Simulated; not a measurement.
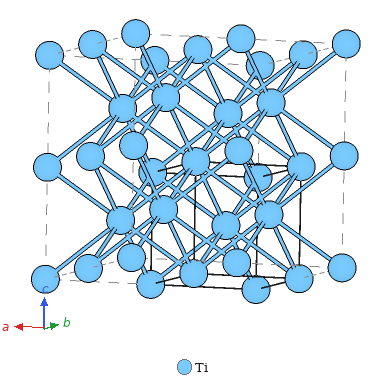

View from a general direction, drawn as a ball-and-stick model. One drawn cell (a repeat of the simulation cell) is drawn solid; the view covers 2×2×2 cells. Cell: a = 3.252 Å, b = 3.252 Å, c = 3.252 Å, α = 91.14°, β = 91.14°, γ = 91.14°.

The element is titanium. Strictly the space group is R-3m (No. 166, within 0.01 Å). It is a distorted form of a body-centred cubic structure, space group Im-3m (No. 229) within 0.25 Å: body-centred cubic (W type). The cell holds two atoms. Ti bonds to eight Ti in a cubic arrangement at about 2.8 Å. Some metal-metal contacts may not be counted. The bonds build a three-dimensional framework.

It derives from a structure listed in the Materials Project. The cell was then strained or its atoms displaced on purpose. It went into a calculation with the program.

The run behind this needed 26 s of wall time on one thread of Arm Neoverse V2. The host was shared, so the time is rough. The program was a development build.
